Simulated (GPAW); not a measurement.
# SnS (Pnma) in GPAW: convergence with empty bands an atom in the response

Aim: find how far empty bands an atom in the response must go before the results for SnS settle, at PBE. This setting moves, with any that are tied to it; all else stays.

Program: GPAW 26.7.0. These are calculated values, not measurements. Logs are shortened: lines on timing, memory, paths and dates and some standing lists are left out, and cuts for length are marked. The log counts tension as positive stress, the text compression.

### 1 The crystal as given

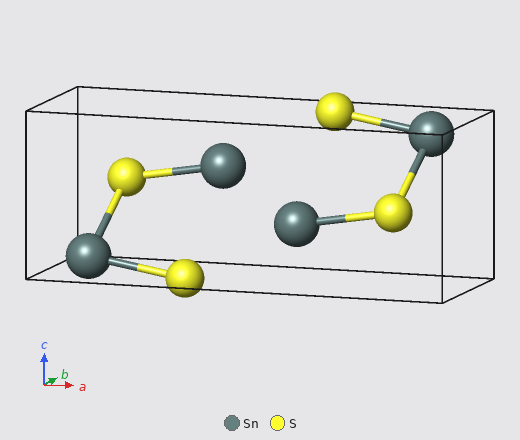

The structure, seen slightly off an axis (tin teal, sulfur yellow).

### 2 With empty bands an atom in the response 2

Input file run.py:

```python
import numpy as np
from ase.dft.bandgap import bandgap
from ase.io import read, write
from gpaw import GPAW, PW
from gpaw.response.df import DielectricFunction

atoms = read('SnS.cif')

calc = GPAW(mode=PW(400),
            xc='PBE',
            kpts={'size': (2, 4, 3), 'gamma': True},
            occupations={'name': 'fermi-dirac', 'width': 0.001},
            nbands=62,
            convergence={'density': 1e-06},
            maxiter=150,
            txt='gpaw.txt')
atoms.calc = calc
energy = atoms.get_potential_energy()
calc.write('gs.gpw')
write('result.traj', atoms)
print(f'Energy: {energy:.6f} eV')
print('Fermi level:', round(calc.get_fermi_level(), 4), 'eV')
print(f'Gap: {bandgap(calc)[0]:.4f} eV, direct: {bandgap(calc, direct=True)[0]:.4f} eV')

for size in [(2, 3, 3)]:
    name = 'x'.join(str(n) for n in size)
    dense = calc.fixed_density(kpts={'size': size, 'gamma': True},
                               nbands=62, convergence={'bands': 56},
                               update_fermi_level=True, txt=f'dense-{name}.txt')
    dense.write(f'{name}.gpw', mode='all')
    df = DielectricFunction(f'{name}.gpw', frequencies=np.array([0.0]), hilbert=False, eta=0.001,
                            ecut=80, nbands=56, intraband=False, txt=f'df-{name}.txt')
    for xc in ['RPA']:
        for direction in ['x', 'y', 'z', [0, 1, 1], [1, 0, 1], [1, 1, 0]]:
            e0, e = df.get_macroscopic_dielectric_constant(xc=xc, direction=direction)
            print(f'{name} {xc} {direction}: {e0:.4f} without, {e:.4f} with local fields')
```

Input file SnS.cif:

```cif
data_SnS
_cell_length_a 11.20000000
_cell_length_b 3.98700000
_cell_length_c 4.33400000
_cell_angle_alpha 90.00000000
_cell_angle_beta 90.00000000
_cell_angle_gamma 90.00000000
_space_group_name_H-M_alt 'P1'
_space_group_name_Hall 'P 1'
_space_group_IT_number 1
loop_
_space_group_symop_operation_xyz
'x,y,z'
loop_
_atom_site_label
_atom_site_type_symbol
_atom_site_symmetry_multiplicity
_atom_site_Wyckoff_symbol
_atom_site_fract_x
_atom_site_fract_y
_atom_site_fract_z
_atom_site_occupancy
Sn1 Sn 1 a 0.8806000000 0.7500000000 0.8802000000 1
Sn2 Sn 1 a 0.6194000000 0.2500000000 0.3802000000 1
Sn3 Sn 1 a 0.3806000000 0.7500000000 0.6198000000 1
Sn4 Sn 1 a 0.1194000000 0.2500000000 0.1198000000 1
S1 S 1 a 0.1492000000 0.7500000000 0.5207000000 1
S2 S 1 a 0.3508000000 0.2500000000 0.0207000000 1
S3 S 1 a 0.6492000000 0.7500000000 0.9793000000 1
S4 S 1 a 0.8508000000 0.2500000000 0.4793000000 1
```

Potentials or basis: GPAW PAW data sets (gpaw-data 1.2.1), pw.

Started as:

```sh
OMP_NUM_THREADS=1 python run.py
```

gpaw.txt:

```text
__  _  _
 | _ |_)|_||  |
 |__||  | ||/\| - 26.7.0

Input parameters:
  mode=PW(ecut=400.0),
  convergence={'density': 1e-06},
  kpts=MonkhorstPack(size=(2, 4, 3), gamma=True),
  maxiter=150,
  nbands=62,
  occupations=Occupations(name='fermi-dirac', width=0.001),
  xc=XC(name='PBE')

Diagonalizing LCAO Hamiltonian
Converting LCAO to pw mode
   .---------------------------.
  /|                 S     Sn  |
 * |         Sn                |
 | |   S                       |
 | |                     S     |
 | .---------------Sn----------.
 |/  Sn    S                  /
 *---------------------------*

Atoms  # Å, Bohr magnetons
|   | symbol |        x |        y |        z |    initial magnetic moments |
|---|--------|----------|----------|----------|-----------------------------|
| 0 |     Sn | 9.862720 | 2.990250 | 3.814787 | ( 0.0000,  0.0000,  0.0000) |
| 1 |     Sn | 6.937280 | 0.996750 | 1.647787 | ( 0.0000,  0.0000,  0.0000) |
| 2 |     Sn | 4.262720 | 2.990250 | 2.686213 | ( 0.0000,  0.0000,  0.0000) |
| 3 |     Sn | 1.337280 | 0.996750 | 0.519213 | ( 0.0000,  0.0000,  0.0000) |
| 4 |      S | 1.671040 | 2.990250 | 2.256714 | ( 0.0000,  0.0000,  0.0000) |
| 5 |      S | 3.928960 | 0.996750 | 0.089714 | ( 0.0000,  0.0000,  0.0000) |
| 6 |      S | 7.271040 | 2.990250 | 4.244286 | ( 0.0000,  0.0000,  0.0000) |
| 7 |      S | 9.528960 | 0.996750 | 2.077286 | ( 0.0000,  0.0000,  0.0000) |

Unit cell  # Å
| periodic |         x |        y |        z |   lengths |    angles |
|----------|-----------|----------|----------|-----------|-----------|
|      yes | 11.200000 | 0.000000 | 0.000000 | 11.200000 | 90.000000 |
|      yes |  0.000000 | 3.987000 | 0.000000 |  3.987000 | 90.000000 |
|      yes |  0.000000 | 0.000000 | 4.334000 |  4.334000 | 90.000000 |

Number of symmetries: 2
Symmetry operations  # r_c * U_cc + t_c -> r_c
|   | kind |            matrix            |
|---|------|------------------------------|
| 0 |  E   |  1, 0, 0,  0, 1, 0,  0, 0, 1 |
| 1 |  i   | -1, 0, 0,  0,-1, 0,  0, 0,-1 |

BZ-sampling:
  Number of BZ points: 24
  Number of IBZ points: 14

  Monkhorst-Pack size: [2, 4, 3]
  Monkhorst-Pack shift: [0.25, 0.125, 0.0]

K-points  # in reciprocal-cell coordinates
|     |                                coordinates |     weight |
|-----|--------------------------------------------|------------|
|   0 | (  0.00000000,   0.00000000,   0.00000000) | 0.04166667 |
|   1 | (  0.00000000,   0.00000000,   0.33333333) | 0.08333333 |
|   2 | (  0.00000000,   0.25000000,  -0.33333333) | 0.08333333 |
|   3 | (  0.00000000,   0.25000000,   0.00000000) | 0.08333333 |
|   4 | (  0.00000000,   0.25000000,   0.33333333) | 0.08333333 |
|   5 | (  0.00000000,   0.50000000,   0.00000000) | 0.04166667 |
|   6 | (  0.00000000,   0.50000000,   0.33333333) | 0.08333333 |
|   7 | (  0.50000000,   0.00000000,   0.00000000) | 0.04166667 |
|   8 | (  0.50000000,   0.00000000,   0.33333333) | 0.08333333 |
|   9 | (  0.50000000,   0.25000000,  -0.33333333) | 0.08333333 |
| ... |                                            |            |
|  13 | (  0.50000000,   0.50000000,   0.33333333) | 0.08333333 |

Plane wave coefficients: 3542
Cutoff: 400.0 eV

Spin-components: 1 (collinear spins)
Bands:           62
Projectors:      44
Spin-degeneracy: 2
Datatype:        complex128

Density:
  Valence electrons: 80.0
  Components: 1
  Grid points: [54 20 20]
  Charge: 0.0  # |e|

Potential:
  Grid points: [54 20 20]

species:
  Sn:
    name:    Tin
    Z:       50.0
    valence: 14
    core:    36
    charge:  0.0  # [|e|]
    compensation charges:
      type: gauss
      rc: 0.38  # [Å]
      lmax: 2
    cutoffs:
      filter: 2.23  # [Å]
      core: 2.35  # [Å]
    projectors
    | kind |    occ | energy [eV] | rcut [Å] |
    |------|--------|-------------|----------|
    |   5s |  2.000 |     -10.538 |    1.201 |
    |   5p |  2.000 |      -3.696 |    1.270 |
    |   4d | 10.000 |     -25.845 |    1.185 |
    |    s |        |      16.674 |    1.201 |
    |    p |        |      23.515 |    1.270 |
    |    d |        |       1.367 |    1.185 |

    Using partial waves for Sn as LCAO basis

  S:
    name:    Sulfur
    Z:       16.0
    valence: 6
    core:    10
    charge:  0.0  # [|e|]
    compensation charges:
      type: gauss
      rc: 0.24  # [Å]
      lmax: 2
    cutoffs:
      filter: 1.77  # [Å]
      core: 1.66  # [Å]
    projectors
    | kind |    occ | energy [eV] | rcut [Å] |
    |------|--------|-------------|----------|
    |   3s |  2.000 |     -17.254 |    0.974 |
    |   3p |  4.000 |      -7.008 |    0.979 |
    |    s |        |       9.957 |    0.974 |
    |    p |        |      20.203 |    0.979 |
    |    d |        |       0.000 |    0.900 |

    Using partial waves for S as LCAO basis

Reference energy: -715473.252819  # eV

eigensolver:
  PPCG
  Converge bands: occupied
  niter=2

density mixing:
  MSR1-Mixer
  Pratt-step length: 0.05
  Maximum mixing coefficient: 0.75
  Old densities: 10
  SVD Regularization: 0.005
  Good broyden scale: 1.0
  Trust region scale: 1.0
  Backstep threshold: 4.0
  History deletion threshold: 6.0
  Fourier metric: weight=20.0, sigma=0.015

occupation numbers:
  Fermi-Dirac:
    width: 0.0010  # eV

poisson solver:
  ecut: 3200.0  # eV

xc functional:
  name: PBE with 2 nearest neighbor stencil

convergence criteria:
- Maximum integral of absolute [dens]ity change: 1e-06 electrons / valence electron
- Maximum [total energy] change in last 3 cyles: 0.0005 eV / valence electron
- Maximum integral of absolute [eigenst]ate change: 4e-08 eV^2 / valence electron
maximum number of iterations: 150

SCF iterations
|iter     | |      energy | eigst |  dens |
|---------|-|-------------|-------|-------|
|iter:   1| |  -36.742421 | +0.03 |       |
|iter:   2| |  -36.549765 | -1.45 | -1.23 |
|iter:   3| |  -35.743694 | -1.65 | -1.28 |
|iter:   4| |  -35.678324 | -2.24 | -1.73 |
|iter:   5| |  -35.673191 | -3.27 | -2.11 |
|iter:   6| |  -35.678518c| -3.88 | -2.47 |
|iter:   7| |  -35.673311c| -4.36 | -2.64 |
|iter:   8| |  -35.673374c| -5.56 | -3.19 |
|iter:   9| |  -35.673379c| -6.77 | -3.81 |
|iter:  10| |  -35.673379c| -7.74c| -4.42 |
|iter:  11| |  -35.673379c| -8.07c| -4.98 |
|iter:  12| |  -35.673379c| -8.41c| -5.41 |
|iter:  13| |  -35.673379c| -8.87c| -6.02c|

Converged in 13 steps
Energy contributions relative to reference atoms: (reference = -715473.252819)

Energy contributions:
  Kinetic:          58.482471
  Coulomb:         -58.191670
  Zero:              0.468957
  External:          0.000000
  Xc:              -36.433138
  Entropy:          -0.000000
  Spinorbit:         0.000000
  ----------------------------
  Free energy:     -35.673379
  Extrapolated:    -35.673379

dipole moment: (0.000030, 0.000011, 0.000012)  # |e|*Ang

Fermi level: 6.548
Eigenvalues  # (at kpt = [0.000, 0.000, 0.000])
| band index |      eig [eV] | occ [0-2] |
|------------|---------------|-----------|
|          0 |       -15.311 |     2.000 |
|        ... |               |           |
|         32 |         2.776 |     2.000 |
|         33 |         2.809 |     2.000 |
|         34 |         3.531 |     2.000 |
|         35 |         3.823 |     2.000 |
|         36 |         4.039 |     2.000 |
|         37 |         4.776 |     2.000 |
[... 8 lines left out ...]
|         46 |        10.089 |     0.000 |
|         47 |        10.896 |     0.000 |
|        ... |               |           |
|         61 |        15.068 |     0.000 |

Gap: 1.026 eV
Transition (v -> c):
  (s=0, k=1, n=39, [0.00, 0.00, 0.33]) -> (s=0, k=0, n=40, [0.00, 0.00, 0.00])
Direct/indirect transitions are different
Direct gap: 1.272 eV
Transition at: (s=0, k=1, n=39, [0.00, 0.00, 0.33])
# Writing to gs.gpw (mode='')
```

It took 2.2 min on 1 thread of Arm Neoverse V1, shared host; peak memory 0.49 GiB.

What came out:

```yaml
Free_energy: -35.6734 eV
Band_gap_on_the_k_mesh: 1.03 eV, indirect (least direct gap 1.27 eV)
Electronic_dielectric_tensor_diagonal: 18.14, 22.99, 15.64
```

### 3 With empty bands an atom in the response 3

Changes to run.py since step 2:

```diff
@@ -27,3 +27,3 @@
     dense = calc.fixed_density(kpts={'size': size, 'gamma': True},
-                               nbands=62, convergence={'bands': 56},
+                               nbands=70, convergence={'bands': 64},
                                update_fermi_level=True, txt=f'dense-{name}.txt')
@@ -31,3 +31,3 @@
     df = DielectricFunction(f'{name}.gpw', frequencies=np.array([0.0]), hilbert=False, eta=0.001,
-                            ecut=80, nbands=56, intraband=False, txt=f'df-{name}.txt')
+                            ecut=80, nbands=64, intraband=False, txt=f'df-{name}.txt')
     for xc in ['RPA']:
```

SnS.cif is that of step 2.

Potentials or basis: GPAW PAW data sets (gpaw-data 1.2.1), pw.

Started as:

```sh
OMP_NUM_THREADS=1 python run.py
```

Run time: 2.6 min. Hardware: 1 thread of Arm Neoverse V1, shared host; peak memory 0.5 GiB.

What came out:

```yaml
Free_energy: -35.6734 eV
Band_gap_on_the_k_mesh: 1.03 eV, indirect (least direct gap 1.27 eV)
Electronic_dielectric_tensor_diagonal: 18.26, 23.14, 15.85
```

### 4 With empty bands an atom in the response 5

Changes to run.py since step 3:

```diff
@@ -27,3 +27,3 @@
     dense = calc.fixed_density(kpts={'size': size, 'gamma': True},
-                               nbands=70, convergence={'bands': 64},
+                               nbands=86, convergence={'bands': 80},
                                update_fermi_level=True, txt=f'dense-{name}.txt')
@@ -31,3 +31,3 @@
     df = DielectricFunction(f'{name}.gpw', frequencies=np.array([0.0]), hilbert=False, eta=0.001,
-                            ecut=80, nbands=64, intraband=False, txt=f'df-{name}.txt')
+                            ecut=80, nbands=80, intraband=False, txt=f'df-{name}.txt')
     for xc in ['RPA']:
```

SnS.cif is that of step 3.

Started as:

```sh
OMP_NUM_THREADS=1 python run.py
```

It took 3.2 min on 1 thread of Arm Neoverse V1, shared host; peak memory 0.53 GiB.

Results:

| Item | Value |
| --- | --- |
| Free energy | -35.6734 eV |
| Band gap on the k mesh | 1.03 eV, indirect (least direct gap 1.27 eV) |
| Electronic dielectric tensor (diagonal) | 18.32, 23.21, 15.93 |

### 5 With empty bands an atom in the response 8

Changes to run.py since step 4:

```diff
@@ -27,3 +27,3 @@
     dense = calc.fixed_density(kpts={'size': size, 'gamma': True},
-                               nbands=86, convergence={'bands': 80},
+                               nbands=110, convergence={'bands': 104},
                                update_fermi_level=True, txt=f'dense-{name}.txt')
@@ -31,3 +31,3 @@
     df = DielectricFunction(f'{name}.gpw', frequencies=np.array([0.0]), hilbert=False, eta=0.001,
-                            ecut=80, nbands=80, intraband=False, txt=f'df-{name}.txt')
+                            ecut=80, nbands=104, intraband=False, txt=f'df-{name}.txt')
     for xc in ['RPA']:
```

SnS.cif is that of step 4.

Started as:

```sh
OMP_NUM_THREADS=1 python run.py
```

Wall time 4.9 min (1 thread of Arm Neoverse V1, shared host); peak memory 0.57 GiB.

It converged, with:

- Free energy: -35.6734 eV
- Band gap on the k mesh: 1.03 eV, indirect (least direct gap 1.27 eV)
- Electronic dielectric tensor (diagonal): 18.36, 23.27, 15.98

### 6 With empty bands an atom in the response 12

Changes to run.py since step 5:

```diff
@@ -27,3 +27,3 @@
     dense = calc.fixed_density(kpts={'size': size, 'gamma': True},
-                               nbands=110, convergence={'bands': 104},
+                               nbands=142, convergence={'bands': 136},
                                update_fermi_level=True, txt=f'dense-{name}.txt')
@@ -31,3 +31,3 @@
     df = DielectricFunction(f'{name}.gpw', frequencies=np.array([0.0]), hilbert=False, eta=0.001,
-                            ecut=80, nbands=104, intraband=False, txt=f'df-{name}.txt')
+                            ecut=80, nbands=136, intraband=False, txt=f'df-{name}.txt')
     for xc in ['RPA']:
```

SnS.cif is that of step 5.

Potentials or basis: GPAW PAW data sets (gpaw-data 1.2.1), pw.

Started as:

```sh
OMP_NUM_THREADS=1 python run.py
```

It took 6.8 min on 1 thread of Arm Neoverse V1, shared host; peak memory 0.62 GiB.

The run converged. Its results:

```
Free energy                             : -35.6734 eV
Band gap on the k mesh                  : 1.03 eV, indirect (least direct gap 1.27 eV)
Electronic dielectric tensor (diagonal) : 18.39, 23.32, 16.01
```

### 7 With empty bands an atom in the response 18

Changes to run.py since step 6:

```diff
@@ -27,3 +27,3 @@
     dense = calc.fixed_density(kpts={'size': size, 'gamma': True},
-                               nbands=142, convergence={'bands': 136},
+                               nbands=190, convergence={'bands': 184},
                                update_fermi_level=True, txt=f'dense-{name}.txt')
@@ -31,3 +31,3 @@
     df = DielectricFunction(f'{name}.gpw', frequencies=np.array([0.0]), hilbert=False, eta=0.001,
-                            ecut=80, nbands=136, intraband=False, txt=f'df-{name}.txt')
+                            ecut=80, nbands=184, intraband=False, txt=f'df-{name}.txt')
     for xc in ['RPA']:
```

SnS.cif is that of step 6.

Started as:

```sh
OMP_NUM_THREADS=1 python run.py
```

Wall time 10 min (1 thread of Arm Neoverse V1, shared host); peak memory 0.74 GiB.

Results (log left out):

```yaml
Free_energy: -35.6734 eV
Band_gap_on_the_k_mesh: 1.03 eV, indirect (least direct gap 1.27 eV)
Electronic_dielectric_tensor_diagonal: 18.42, 23.38, 16.04
```

### 8 With empty bands an atom in the response 26

Changes to run.py since step 7:

```diff
@@ -27,3 +27,3 @@
     dense = calc.fixed_density(kpts={'size': size, 'gamma': True},
-                               nbands=190, convergence={'bands': 184},
+                               nbands=254, convergence={'bands': 248},
                                update_fermi_level=True, txt=f'dense-{name}.txt')
@@ -31,3 +31,3 @@
     df = DielectricFunction(f'{name}.gpw', frequencies=np.array([0.0]), hilbert=False, eta=0.001,
-                            ecut=80, nbands=184, intraband=False, txt=f'df-{name}.txt')
+                            ecut=80, nbands=248, intraband=False, txt=f'df-{name}.txt')
     for xc in ['RPA']:
```

SnS.cif is that of step 7.

Started as:

```sh
OMP_NUM_THREADS=1 python run.py
```

Run time: 20 min. Hardware: 1 thread of Arm Neoverse V1, shared host; peak memory 0.78 GiB.

Results (log left out):

| Property | Result |
| --- | --- |
| Free energy | -35.6734 eV |
| Band gap on the k mesh | 1.03 eV, indirect (least direct gap 1.27 eV) |
| Electronic dielectric tensor (diagonal) | 18.43, 23.41, 16.05 |

### 9 Result

| empty bands an atom in the response | dielectric constant | SCF cycles | CPU time (s) | peak memory (GiB) |
| --- | --- | --- | --- | --- |
| 2 | 18.921 | 13 | 130 | 0.49 |
| 3 | 19.083 | 13 | 160 | 0.5 |
| 5 | 19.150 | 13 | 190 | 0.53 |
| 8 | 19.203 | 13 | 300 | 0.57 |
| 12 | 19.243 | 13 | 410 | 0.62 |
| 18 | 19.280 | 13 | 600 | 0.74 |
| 26 | 19.298 | 13 | 1200 | 0.78 |

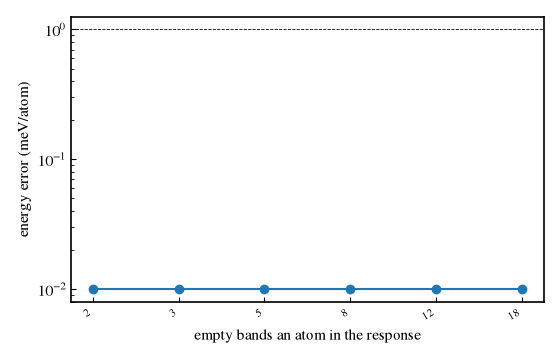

Size of the energy error against the tightest run, which is left out; errors under 0.01 meV/atom are drawn at 0.01, and the dashed line marks 1 meV/atom.

Against the tightest run, the dielectric constant stays within 0.05 from 18 on. The tightest run that finished is the yardstick and may itself not be fully converged.

Caveats: all runs use coarse meshes; the long-wavelength limit can be off by a per cent or two; spin-orbit coupling is left out, which moves the levels of the heavy elements; an odd mesh through Γ misses points on the zone boundary, where band edges often lie.
